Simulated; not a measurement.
# WN2: energy over the lattice constants a and c, part 2 of 2

A grid of calculations on WN2 (P-6m2, No. 187; 3 atoms in the cell), to see where the energy is lowest and how it rises around there.

DFT PBE, scalar-relativistic, plane waves, PAW. The steps go on from the part before.

## (4) Reference run

The input, input.yaml:

```yaml
crystal:
  lattice:
    - [2.9252609854, 0.0, 0.0]
    - [-1.4626304927, 2.533350326, 0.0]
    - [0.0, 0.0, 3.9125575858]
  atoms:
    - { symbol: W, position: [0.6666666667, 0.3333333333, 0.5] }
    - { symbol: "N", position: [1.0, 0.0, 0.8182524167] }
    - { symbol: "N", position: [1.0, 0.0, 0.1817475833] }
basis:
  ecutwfc: 520.0
kpoints:
  mp_grid: { grid: [12, 12, 8] }
hamiltonian:
  xc: pbe
scf:
  occupations: { method: gaussian, width: 0.05 }
output:
  forces: true
  stress: true
  eigenvalues: true
```

Started as:

```bash
dft run input.yaml --threads 1 --pin off --max-ram 2048MiB --backend cpu --events-out ev --progress --plain --runs-dir out
```

The program printed (excerpt; [...] marks lines left out):

```text
Warning: RAYON_NUM_THREADS=1 ignored (pool sized by the plan → 1); use --threads N
[...]
Pseudopotentials: kind: paw
Pseudopotential: W, paw, valence charge 14, recommended cutoff 420 eV (normal), W.paw
Pseudopotential: N, paw, valence charge 5, recommended cutoff 420 eV (normal), N.paw
Functional definition: PBE
[...]
Crystal: 3 atoms, lattice volume = 28.995 Å³
[...]
  atom   3  N      0.00000000    -0.00000000     0.00002749
[...]
--- Stress (GPa, compression-positive) ---
        0.009672       0.000000       0.000000
        0.000000       0.009672       0.000000
        0.000000       0.000000       0.024653
  P = ⅓ Tr σ = 0.0147 GPa (0.147 kbar)
--- Band table (eV; the first three rows and the last of 95) ---
  k-point 0: bands = ["-57.2525", "-21.4773", "-21.2764", "-21.2764", "-3.1328", "5.5038", "6.3559", "11.4504", "11.4504", "15.3955", "15.3955", "16.3579", "18.8324", "18.8324", "20.9853", "21.7392"]
[...]
```

Run time: 2.2 s. Hardware: 1 thread of Intel Xeon 6975P-C (Granite Rapids), shared host; peak memory 0.41 GiB.

## (5) Plan of the scan

The energy is mapped over the lattice constants a and c of the conventional cell.

The axes are (1) lattice constant a (and b): 11 values from 2.720 to 3.130 Å; (2) lattice constant c: 11 values from 3.600 to 4.226 Å.

Nothing else is relaxed (fractional coordinates fixed). Energies count from the relaxed crystal. Points are written as (first, second).

Of the runs on the grid, 8 are shown in the steps below; the others differ only in the two coordinates.

## (6) The run at (2.720 Å, 3.600 Å)

Changes to input.yaml since step 4:

```diff
@@ -2,5 +2,5 @@
   lattice:
-    - [2.9252609854, 0.0, 0.0]
-    - [-1.4626304927, 2.533350326, 0.0]
-    - [0.0, 0.0, 3.9125575858]
+    - [2.7205, 0.0, 0.0]
+    - [-1.36025, 2.356022111, 0.0]
+    - [0.0, 0.0, 3.5996]
   atoms:
@@ -21 +21,5 @@
   eigenvalues: true
+  write_density: true
+  write_potential: true
+  elf: true
+  volumetric_format: npy
```

Started as:

```bash
dft run input.yaml --threads 1 --pin off --max-ram 2048MiB --backend cpu --events-out ev --progress --plain --runs-dir out
```

The program printed (excerpt; [...] marks lines left out):

```text
Warning: RAYON_NUM_THREADS=1 ignored (pool sized by the plan → 1); use --threads N
[...]
[... 4 set-up lines as earlier in the session ...]
[...]
Crystal: 3 atoms, lattice volume = 23.072 Å³
[...]
  atom   3  N      0.00000000    -0.00000000    -0.87158299
[...]
--- Stress (GPa, compression-positive) ---
      120.569982       0.000000       0.000000
        0.000000     120.569982       0.000000
        0.000000       0.000000     170.798205
  P = ⅓ Tr σ = 137.3127 GPa (1373.127 kbar)
--- Band table (eV; the first three rows and the last of 95) ---
  k-point 0: bands = ["-51.3827", "-15.9909", "-15.3118", "-15.3118", "-0.2568", "9.6894", "11.1181", "15.2921", "15.2921", "20.3749", "20.3749", "21.4664", "24.6705", "24.6705", "26.9755", "28.3681"]
[...]
```

Run time: 3 s. Hardware: 1 thread of Intel Xeon 6975P-C (Granite Rapids), shared host; peak memory 0.41 GiB.

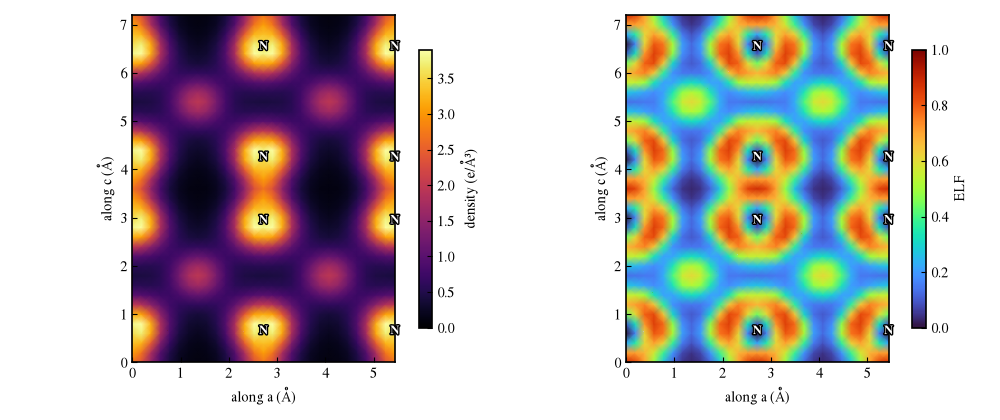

Density (left) and ELF (right) in a lattice plane of the grid's cell (edges 2.72 and 3.60 Å, at 0.000 of the third edge), which holds N. Only atoms in the plane are labelled. Both are smooth fields of the valence electrons: close to the nuclei they are not physical.

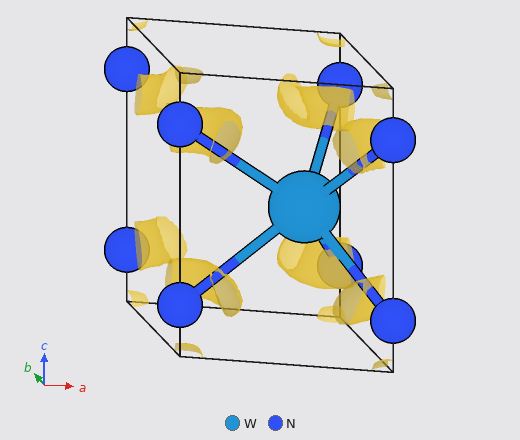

Surface of ELF = 0.79, drawn in one cell.

Maxima of ELF outside the ion cores: 0.88 on the N–N line, 0.7 Å from N; 0.85 beside N, off the lines to its neighbours, 0.6 Å from N; 0.85 on the N–W line, 0.7 Å from N.

On the map this point reads 700 meV/atom.

## (7) The run at (2.802 Å, 3.725 Å)

Changes to input.yaml since step 6:

```diff
@@ -2,5 +2,5 @@
   lattice:
-    - [2.7205, 0.0, 0.0]
-    - [-1.36025, 2.356022111, 0.0]
-    - [0.0, 0.0, 3.5996]
+    - [2.8024, 0.0, 0.0]
+    - [-1.4012, 2.4269495916, 0.0]
+    - [0.0, 0.0, 3.7248]
   atoms:
```

Started as:

```bash
dft run input.yaml --threads 1 --pin off --max-ram 2048MiB --backend cpu --events-out ev --progress --plain --runs-dir out
```

The program printed (excerpt; [...] marks lines left out):

```text
[...]
SCF converged after 6 iterations
Free energy (F): -11152.944650 eV
[...]
E sigma→0 (E₀):  -11152.944650 eV
Fermi energy:    21.334560 eV
[...]
--- Forces (eV/Å), atoms counted from 1 ---
  atom   1  W      0.00000000    -0.00000000     0.00000000
  atom   2  N      0.00000000    -0.00000000     0.49051127
  atom   3  N      0.00000000    -0.00000000    -0.49051127
[...]
--- Stress (GPa, compression-positive) ---
       58.051255       0.000000       0.000000
       -0.000000      58.051255       0.000000
        0.000000       0.000000      83.282450
  P = ⅓ Tr σ = 66.4617 GPa (664.617 kbar)
--- Band table (eV; the first three rows and the last of 95) ---
  k-point 0: bands = ["-53.8891", "-18.3140", "-17.8751", "-17.8751", "-1.5208", "8.2251", "8.6399", "13.6354", "13.6354", "18.2255", "18.2255", "19.2672", "22.1590", "22.1590", "24.4270", "25.5183"]
[...]
```

Run time: 3 s. Hardware: 1 thread of Intel Xeon 6975P-C (Granite Rapids), shared host; peak memory 0.41 GiB.

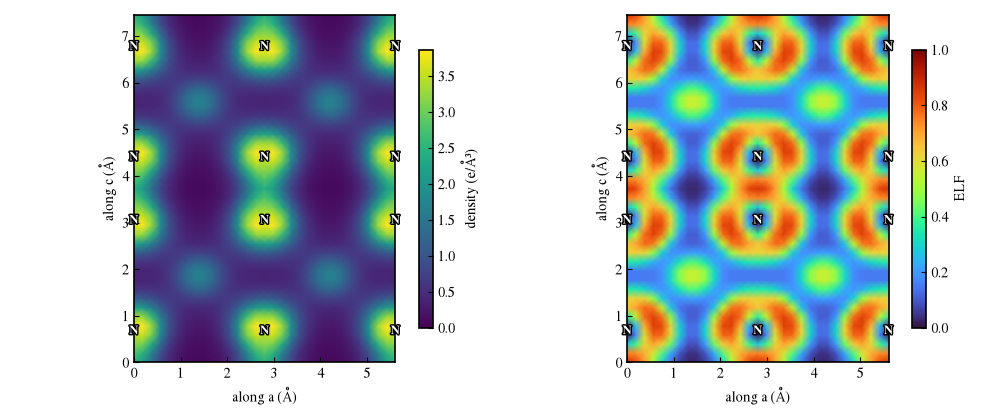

Density (left) and ELF (right) in a lattice plane of the grid's cell (edges 2.80 and 3.72 Å, at 0.000 of the third edge), which holds N. Only atoms in the plane are labelled. Both are smooth fields of the valence electrons: close to the nuclei they are not physical.

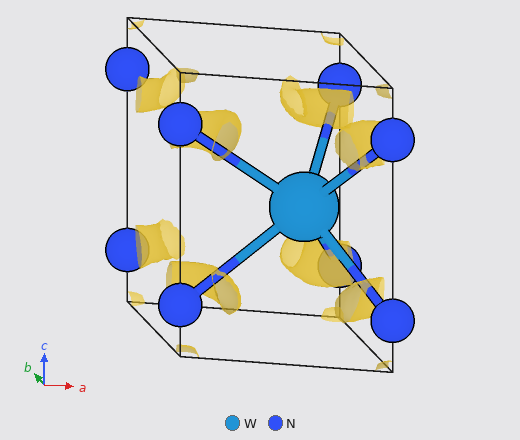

Surface of ELF = 0.81, drawn in one cell.

Maxima of ELF outside the ion cores: 0.87 on the N–N line, 0.7 Å from N; 0.87 on the N–W line, 0.7 Å from N; 0.62 between the atoms, 1.6 Å from W.

Energy on the map's scale: 227 meV/atom.

## (8) Point (2.884 Å, 3.850 Å)

Changes to input.yaml since step 7:

```diff
@@ -2,5 +2,5 @@
   lattice:
-    - [2.8024, 0.0, 0.0]
-    - [-1.4012, 2.4269495916, 0.0]
-    - [0.0, 0.0, 3.7248]
+    - [2.8843, 0.0, 0.0]
+    - [-1.44215, 2.4978770721, 0.0]
+    - [0.0, 0.0, 3.85]
   atoms:
```

Started as:

```bash
dft run input.yaml --threads 1 --pin off --max-ram 2048MiB --backend cpu --events-out ev --progress --plain --runs-dir out
```

The program printed (excerpt; [...] marks lines left out):

```text
Warning: RAYON_NUM_THREADS=1 ignored (pool sized by the plan → 1); use --threads N
[...]
[... 4 set-up lines as earlier in the session ...]
[...]
Crystal: 3 atoms, lattice volume = 27.738 Å³
[...]
  atom   3  N      0.00000000    -0.00000000    -0.15350876
[...]
--- Stress (GPa, compression-positive) ---
       15.585784       0.000000      -0.000000
        0.000000      15.585784      -0.000000
       -0.000000      -0.000000      22.605247
  P = ⅓ Tr σ = 17.9256 GPa (179.256 kbar)
--- Band table (eV; the first three rows and the last of 95) ---
  k-point 0: bands = ["-56.1824", "-20.4650", "-20.1981", "-20.1981", "-2.6290", "6.4810", "6.9398", "12.1420", "12.1420", "16.2905", "16.2905", "17.2802", "19.8869", "19.8869", "22.0856", "22.9375"]
[...]
```

Wall time 3.3 s (1 thread of Intel Xeon 6975P-C (Granite Rapids), shared host); peak memory 0.42 GiB.

Energy on the map's scale: 23 meV/atom.

## (9) Point (2.966 Å, 3.913 Å)

Changes to input.yaml since step 8:

```diff
@@ -2,5 +2,5 @@
   lattice:
-    - [2.8843, 0.0, 0.0]
-    - [-1.44215, 2.4978770721, 0.0]
-    - [0.0, 0.0, 3.85]
+    - [2.9662, 0.0, 0.0]
+    - [-1.4831, 2.5688045527, 0.0]
+    - [0.0, 0.0, 3.9125575858]
   atoms:
@@ -21,5 +21 @@
   eigenvalues: true
-  write_density: true
-  write_potential: true
-  elf: true
-  volumetric_format: npy
```

Started as:

```bash
dft run input.yaml --threads 1 --pin off --max-ram 2048MiB --backend cpu --events-out ev --progress --plain --runs-dir out
```

The program printed (excerpt; [...] marks lines left out):

```text
[...]
SCF converged after 6 iterations
Free energy (F): -11153.598924 eV
[...]
E sigma→0 (E₀):  -11153.598924 eV
Fermi energy:    17.446299 eV
[...]
--- Forces (eV/Å), atoms counted from 1 ---
  atom   1  W      0.00000000    -0.00000000     0.00000000
  atom   2  N     -0.00000000    -0.00000000    -0.28473837
  atom   3  N     -0.00000000    -0.00000000     0.28473837
[...]
--- Stress (GPa, compression-positive) ---
      -10.487021      -0.000000      -0.000000
        0.000000     -10.487021       0.000000
       -0.000000       0.000000      -4.353662
  P = ⅓ Tr σ = -8.4426 GPa (-84.426 kbar)
--- Band table (eV; the first three rows and the last of 95) ---
  k-point 0: bands = ["-57.8710", "-22.0561", "-21.9159", "-21.9159", "-3.5558", "5.0484", "5.9757", "10.9162", "10.9162", "14.8567", "14.8567", "15.8261", "18.2276", "18.2276", "20.2272", "21.0449"]
[...]
```

Wall time 2.4 s (1 thread of Intel Xeon 6975P-C (Granite Rapids), shared host); peak memory 0.41 GiB.

That is 9 meV/atom from the zero.

## (10) Grid point (2.843 Å, 3.725 Å)

Changes to input.yaml since step 9:

```diff
@@ -2,5 +2,5 @@
   lattice:
-    - [2.9662, 0.0, 0.0]
-    - [-1.4831, 2.5688045527, 0.0]
-    - [0.0, 0.0, 3.9125575858]
+    - [2.8434, 0.0, 0.0]
+    - [-1.4217, 2.4624566331, 0.0]
+    - [0.0, 0.0, 3.7248]
   atoms:
```

Started as:

```bash
dft run input.yaml --threads 1 --pin off --max-ram 2048MiB --backend cpu --events-out ev --progress --plain --runs-dir out
```

The program printed (excerpt; [...] marks lines left out):

```text
[...]
SCF converged after 6 iterations
Free energy (F): -11153.171553 eV
[...]
E sigma→0 (E₀):  -11153.171553 eV
Fermi energy:    20.558660 eV
[...]
--- Forces (eV/Å), atoms counted from 1 ---
  atom   1  W      0.00000000     0.00000000     0.00000000
  atom   2  N      0.00000000     0.00000000    -0.03010356
  atom   3  N      0.00000000     0.00000000     0.03010356
[...]
--- Stress (GPa, compression-positive) ---
       39.774533      -0.000000       0.000000
        0.000000      39.774533       0.000000
        0.000000       0.000000      72.472108
  P = ⅓ Tr σ = 50.6737 GPa (506.737 kbar)
--- Band table (eV; the first three rows and the last of 95) ---
  k-point 0: bands = ["-54.6013", "-18.9660", "-18.6253", "-18.6253", "-2.0187", "7.7634", "8.0755", "13.0093", "13.0093", "17.5961", "17.5961", "18.6373", "21.4553", "21.4553", "23.5581", "24.7082"]
[...]
```

Run time: 2.2 s. Hardware: 1 thread of Intel Xeon 6975P-C (Granite Rapids), shared host; peak memory 0.41 GiB.

That is 152 meV/atom from the zero.

## (11) Point (2.966 Å, 4.038 Å)

Changes to input.yaml since step 10:

```diff
@@ -2,5 +2,5 @@
   lattice:
-    - [2.8434, 0.0, 0.0]
-    - [-1.4217, 2.4624566331, 0.0]
-    - [0.0, 0.0, 3.7248]
+    - [2.9662, 0.0, 0.0]
+    - [-1.4831, 2.5688045527, 0.0]
+    - [0.0, 0.0, 4.0378]
   atoms:
```

Started as:

```bash
dft run input.yaml --threads 1 --pin off --max-ram 2048MiB --backend cpu --events-out ev --progress --plain --runs-dir out
```

The program printed (excerpt; [...] marks lines left out):

```text
Warning: RAYON_NUM_THREADS=1 ignored (pool sized by the plan → 1); use --threads N
[...]
[... 4 set-up lines as earlier in the session ...]
[...]
Crystal: 3 atoms, lattice volume = 30.766 Å³
[...]
  atom   3  N     -0.00000000    -0.00000000     0.07123784
[...]
--- Stress (GPa, compression-positive) ---
      -14.342491       0.000000       0.000000
        0.000000     -14.342491       0.000000
        0.000000       0.000000     -31.050729
  P = ⅓ Tr σ = -19.9119 GPa (-199.119 kbar)
--- Band table (eV; the first three rows and the last of 95) ---
  k-point 0: bands = ["-58.6662", "-22.8312", "-22.6799", "-22.6799", "-3.6584", "4.1427", "5.6433", "10.6702", "10.6702", "14.2465", "14.2465", "15.1263", "17.4396", "17.4396", "19.6392", "20.1638"]
[...]
```

It took 3.5 s on 1 thread of Intel Xeon 6975P-C (Granite Rapids), shared host; peak memory 0.42 GiB.

Energy on the map's scale: 45 meV/atom.

## (12) Grid point (2.966 Å, 4.163 Å)

Changes to input.yaml since step 11:

```diff
@@ -4,3 +4,3 @@
     - [-1.4831, 2.5688045527, 0.0]
-    - [0.0, 0.0, 4.0378]
+    - [0.0, 0.0, 4.163]
   atoms:
@@ -21 +21,5 @@
   eigenvalues: true
+  write_density: true
+  write_potential: true
+  elf: true
+  volumetric_format: npy
```

Started as:

```bash
dft run input.yaml --threads 1 --pin off --max-ram 2048MiB --backend cpu --events-out ev --progress --plain --runs-dir out
```

The program printed (excerpt; [...] marks lines left out):

```text
Warning: RAYON_NUM_THREADS=1 ignored (pool sized by the plan → 1); use --threads N
[...]
[... 4 set-up lines as earlier in the session ...]
[...]
Crystal: 3 atoms, lattice volume = 31.720 Å³
[...]
  atom   3  N      0.00000000     0.00000000     0.09699345
[...]
--- Stress (GPa, compression-positive) ---
      -17.104312      -0.000000      -0.000000
        0.000000     -17.104312       0.000000
       -0.000000       0.000000     -52.620639
  P = ⅓ Tr σ = -28.9431 GPa (-289.431 kbar)
--- Band table (eV; the first three rows and the last of 95) ---
  k-point 0: bands = ["-59.4210", "-23.5677", "-23.4066", "-23.4066", "-3.7660", "3.3071", "5.3285", "10.4263", "10.4263", "13.6881", "13.6881", "14.4094", "16.6937", "16.6937", "19.0837", "19.3309"]
[...]
```

Run time: 3.5 s. Hardware: 1 thread of Intel Xeon 6975P-C (Granite Rapids), shared host; peak memory 0.42 GiB.

On the map this point reads 129 meV/atom.

## (13) The run at (2.761 Å, 4.038 Å)

Changes to input.yaml since step 12:

```diff
@@ -2,5 +2,5 @@
   lattice:
-    - [2.9662, 0.0, 0.0]
-    - [-1.4831, 2.5688045527, 0.0]
-    - [0.0, 0.0, 4.163]
+    - [2.7614, 0.0, 0.0]
+    - [-1.3807, 2.39144255, 0.0]
+    - [0.0, 0.0, 4.0378]
   atoms:
```

Started as:

```bash
dft run input.yaml --threads 1 --pin off --max-ram 2048MiB --backend cpu --events-out ev --progress --plain --runs-dir out
```

The program printed (excerpt; [...] marks lines left out):

```text
[...]
SCF converged after 6 iterations
Free energy (F): -11153.130155 eV
[...]
E sigma→0 (E₀):  -11153.130155 eV
Fermi energy:    19.481945 eV
[...]
--- Forces (eV/Å), atoms counted from 1 ---
  atom   1  W      0.00000000    -0.00000000    -0.00000000
  atom   2  N     -0.00000000    -0.00000000     1.59654592
  atom   3  N     -0.00000000    -0.00000000    -1.59654592
[...]
--- Stress (GPa, compression-positive) ---
       50.803693       0.000000      -0.000000
        0.000000      50.803693      -0.000000
       -0.000000      -0.000000     -10.009759
  P = ⅓ Tr σ = 30.5325 GPa (305.325 kbar)
--- Band table (eV; the first three rows and the last of 95) ---
  k-point 0: bands = ["-55.4406", "-19.8307", "-19.2826", "-19.2826", "-1.4683", "6.5789", "7.6919", "13.5396", "13.5396", "17.2103", "17.2103", "17.6681", "20.6128", "20.6128", "23.8219", "23.8560"]
[...]
```

Wall time 3.2 s (1 thread of Intel Xeon 6975P-C (Granite Rapids), shared host); peak memory 0.42 GiB.

Energy on the map's scale: 165 meV/atom.

## (14) All points together

121 points were computed. Energies in meV/atom, from the relaxed crystal:

```tsv
lattice constant c (Å) ↓, lattice constant a (and b) (Å) →	2.720	2.761	2.802	2.843	2.884	2.925	2.966	3.007	3.048	3.089	3.130
4.226	331	249	193	162	151	160	186	227	281	347	423
4.163	296	209	149	114	100	106	129	168	220	284	359
4.100	273	181	116	76	59	62	82	118	168	230	303
4.038	264	165	95	51	29	28	45	78	126	186	257
3.975	269	164	88	39	13	7	21	50	95	152	221
3.913	290	178	96	41	10	0	9	35	76	131	197
3.850	329	210	121	60	23	8	12	34	72	123	186
3.787	388	261	164	96	53	32	32	49	82	130	189
3.725	468	332	227	152	102	75	69	81	110	153	208
3.662	571	426	312	229	172	138	126	133	156	194	245
3.600	700	544	422	329	264	224	205	205	223	256	301
```

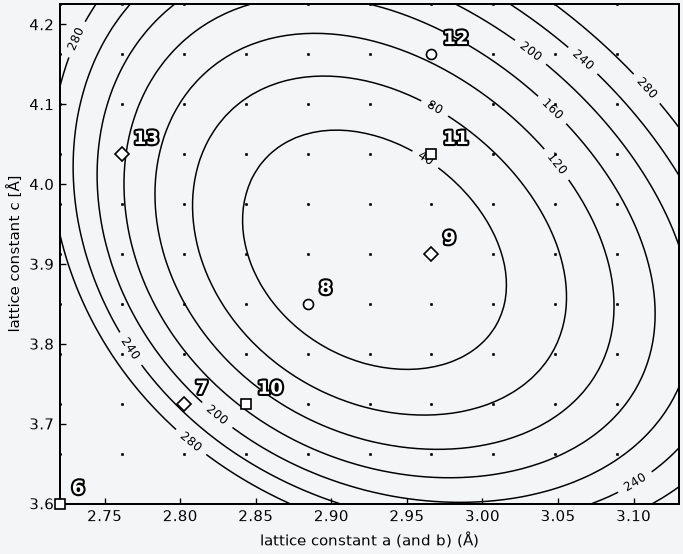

The map; numbers mark the steps of this session that print a point's run. In the figure: contour lines labelled in meV/atom, dots at the grid points. Between grid points the surface is interpolated.

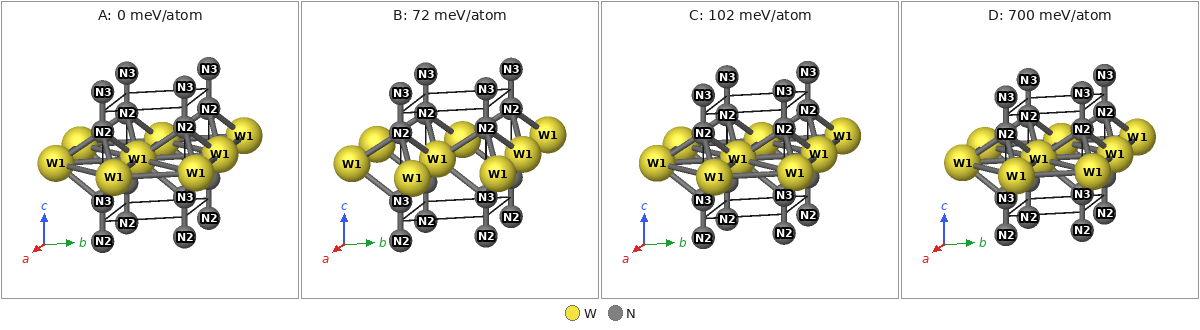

Structures on the grid, at one scale: A at (2.925 Å, 3.913 Å); B at (3.048 Å, 3.850 Å); C at (2.884 Å, 3.725 Å); D at (2.720 Å, 3.600 Å).

The pressure (GPa) at each point:

```csv
"lattice constant c (Å) ↓, lattice constant a (and b) (Å) →",2.720,2.761,2.802,2.843,2.884,2.925,2.966,3.007,3.048,3.089,3.130
4.226,22,9,−2,−12,−20,−27,−33,−38,−42,−45,−48
4.163,29,15,4,−6,−15,−23,−29,−34,−39,−43,−46
4.100,37,23,10,−1,−10,−18,−25,−31,−35,−39,−43
4.038,46,31,17,6,−4,−13,−20,−26,−31,−36,−40
3.975,55,39,25,13,3,−7,−15,−21,−27,−32,−36
3.913,66,49,34,21,10,0,−8,−16,−22,−27,−32
3.850,78,60,44,30,18,7,−2,−10,−16,−22,−27
3.787,91,72,55,40,27,16,6,−3,−10,−16,−21
3.725,105,84,66,51,37,25,14,5,−3,−10,−15
3.662,120,99,79,63,48,35,24,14,5,−2,−9
3.600,137,114,94,76,60,46,34,23,14,6,−1
```

## (15) Results

This closing draws on all 2 parts. Changes of volume or cell count from the first structure of part 1.

| quantity | value |
| --- | --- |
| relaxed cell | a = 2.925 Å, b = 2.925 Å, c = 3.913 Å, α = 90.00°, β = 90.00°, γ = 120.00° |
| space group (0.01 Å) | P-6m2 (No. 187) |
| volume | 9.66 Å³/atom |
| lowest point | (2.925 Å, 3.913 Å), 0 meV/atom |
| highest computed point | (2.720 Å, 3.600 Å), 700 meV/atom above the lowest |
| pressure (GPa) | −48 at (3.130 Å, 4.226 Å) to 137 at (2.720 Å, 3.600 Å); 0 at the lowest point |
| time for all points | 5.3 min on 1 thread, shared host |

In words: The relaxed volume is 0.9 % larger than at the start. The lowest computed point is at (2.925 Å, 3.913 Å), which is the relaxed crystal itself. No other kind of well shows on this grid. The highest computed point, (2.720 Å, 3.600 Å), lies 700 meV/atom above the lowest. Round the minimum the valley is somewhat tilted: raising lattice constant a (and b) shifts the best value of lattice constant c downwards (coupling k₁₂/√(k₁₁k₂₂) about 0.3). The gap closes in part of the range. These runs have no spin-orbit coupling; with W it would split and shift bands.

The gaps are Kohn-Sham values of a semilocal functional, not quasiparticle or optical gaps. Such gaps usually fall short of the measured ones.
